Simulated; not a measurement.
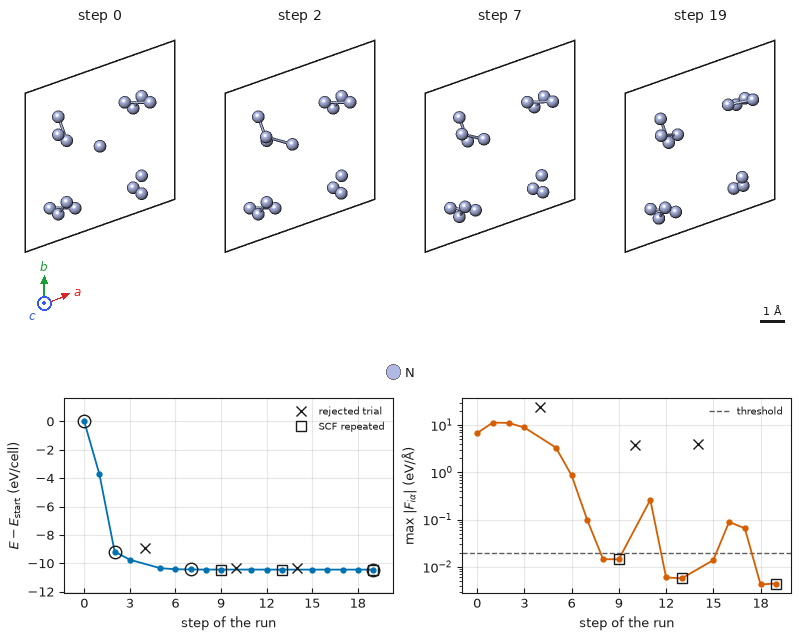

Frames of a relaxation of a defect cell of composition N (started half-way along a vacancy jump, in the symmetry of that start), marked on the history of the run. The picture is a ball-and-stick view of the cell of the calculation, reduced to other axes (origin shifted), seen along the c axis. Lengths and directions refer to the drawn axes.

Method: DFT PBE+D3(BJ), scalar-relativistic, plane waves, PAW. Settings: plane-wave cutoff 420 eV; k-point mesh 4 × 4 × 4; occupations gaussian; smearing width 0.05 eV; no spin polarisation; atoms relaxed in a fixed cell; force threshold 0.02 eV/Å; at most 60 steps.

Q: Describe the path.

A: After 13 accepted moves (19 points after the start) the energy has fallen by 10.442 eV per cell of the calculation. Largest force component: 6.8 eV/Å at the start, 0.0044 eV/Å at the end. The line search rejected the trial steps at points 4, 10, 14 of the run, counted from 0. 3 steps only repeated the SCF at the same geometry. The forces were under the threshold at step 8, but the run went on from there. The largest move is that of an N atom, 1.11 Å roughly along [−3 2 0]. The cell doesn't change. Near-neighbour distances that change, for instance: N–N 1.996 → 1.102 Å. New bonds form: N–N (2.00 → 1.10 Å). From step 0 to 2: an N atom moves most (0.38 Å), energy −9.167 eV per cell of the calculation. From step 2 to 7: an N atom moves most (0.44 Å), energy −1.263 eV per cell of the calculation. From step 7 to 19: an N atom moves most (0.41 Å), energy −10.9 meV per cell of the calculation.

| step | E − E(0), meV/atom | largest force component, eV/Å | note |
| --- | --- | --- | --- |
| 0 | 0.00 | 6.8054 |  |
| 1 | -248.49 | 11.3483 |  |
| 2 | -611.16 | 11.1458 |  |
| 3 | -649.52 | 8.9352 |  |
| 4 | -596.48 | 24.6745 | rejected |
| 5 | -689.33 | 3.3558 |  |
| 6 | -694.20 | 0.8643 |  |
| 7 | -695.39 | 0.0971 |  |
| 8 | -695.84 | 0.0145 |  |
| 9 | -695.84 | 0.0145 | same geometry, SCF repeated |
| 10 | -689.01 | 3.7583 | rejected |
| 11 | -695.86 | 0.2630 |  |
| 12 | -696.03 | 0.0060 |  |
| 13 | -696.03 | 0.0057 | same geometry, SCF repeated |
| 14 | -690.11 | 3.9702 | rejected |
| 15 | -696.04 | 0.0139 |  |
| 16 | -696.07 | 0.0892 |  |
| 17 | -696.08 | 0.0656 |  |
| 18 | -696.11 | 0.0042 |  |
| 19 | -696.11 | 0.0044 | same geometry, SCF repeated |

Limits of the set-up: the cell has an odd number of electrons but was run without spin polarisation; the periodic images lie only 8.0 Å apart, so the values are limited by the cell's size.

Time and hardware: the PBE+D3(BJ) relaxation behind this (15 atoms in its input) took 8.8 min on 4 threads of Arm Neoverse V2, with a peak memory of 1 GiB. The command was `dft run input.yaml --threads 4 --pin off --max-ram 9216MiB --backend cpu --events-out ev --progress --plain --runs-dir out`. The host was shared with other jobs. The program was a development build.
